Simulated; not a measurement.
# ErSb: what the fields show

Input file:

```
crystal:
  lattice:
    - [0.0, 3.0931756599, 3.0931756599]
    - [3.0931756599, 0.0, 3.0931756599]
    - [3.0931756599, 3.0931756599, 0.0]
  atoms:
    - { symbol: Er, position: [0.0, 0.0, 0.0], spin: 3.0 }
    - { symbol: Sb, position: [0.5, 0.5, 0.5] }
hamiltonian:
  xc: pbesol
  pseudopotentials: { kind: paw }
magnetization:
  spin_polarized: true
kpoints:
  mp_grid: { grid: [8, 8, 8] }
scf:
  occupations: { method: fermi_dirac, width: 0.05 }
output:
  forces: true
  stress: true
  eigenvalues: true
  write_density: true
  write_potential: true
  elf: true
  volumetric_format: npy
```

Command:

```sh
dft run input.yaml --threads 2 --pin off --max-ram 5632MiB --backend cpu --events-out ev --progress --plain --runs-dir out
```

Below, planes, directions and counts refer to the conventional cell (a = 6.19 Å, b = 6.19 Å, c = 6.19 Å, α = 90.00°, β = 90.00°, γ = 90.00°).

Space group Fm-3m; the SCF solution may not be the lowest one; no Hubbard U on the f states and no spin–orbit coupling; the program warned that a lower state may break the symmetry and an open shell was started evenly filled; spin-polarised.

These are results of an electronic-structure code, Kohn-Sham DFT of a periodic cell, PBEsol, built-in PAW, not measurements.

The density is the valence pseudo-density of a PAW calculation; it isn't the true density close to the nuclei.

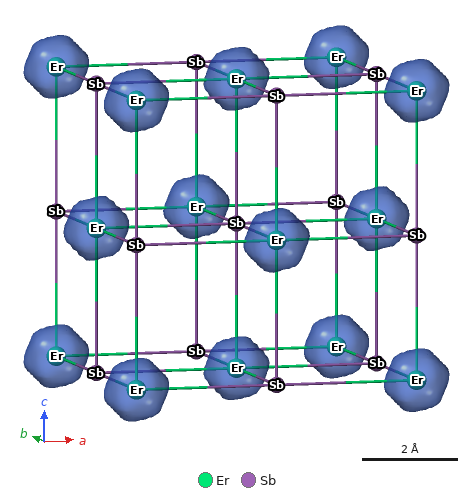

Figure 1. Isosurfaces of the spin density (up minus down) at +0.5 (blue) and −0.5 e/Å³ (red), seen slightly off an axis. Sticks mark near contacts.

Q: Describe the spin distribution.

A: The spin density sits on Er: +2.6 μB (×4) in one cell of 8 atoms: parallel moments, as they must be, since the calculation's own cell holds one magnetic site. The cell of the calculation (2 atoms) carries 2.7 μB of net spin moment. Only one sign reaches the isovalue.

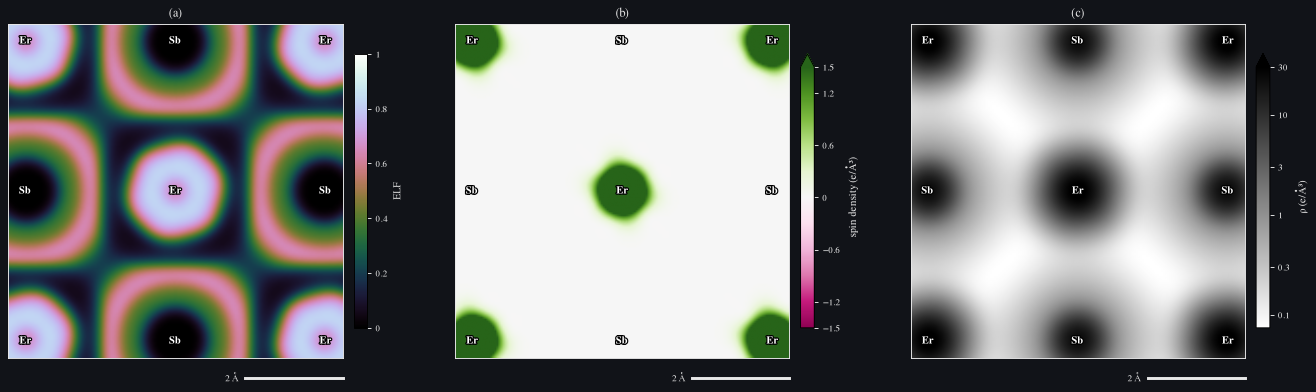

Figure 2. (a) ELF; (b) spin density (up minus down); (c) valence charge density (pseudo) on the (001) plane of the conventional cell.

Q: Interpret the plot.

A: The plane passes through Er and Sb nuclei.
Er–Sb (3.09 Å): the density is about 0.22 e/Å³ at the midpoint; the ELF peaks at about 0.60 in the valence shell of Sb, 1.3 Å from its nucleus, and drops to about 0.15 between the two atoms.
Between the atoms the lowest density in this plane is 0.07 e/Å³.
The features right at Er lie inside the PAW spheres, where the map follows smoothed inner orbitals and isn't to be read closely.

The PBEsol single point behind this (2 atoms in its input) needed 39 s on 2 threads of Arm Neoverse V1, with a peak memory of 0.47 GiB. The host was shared, so the time is rough. The program was a development build.
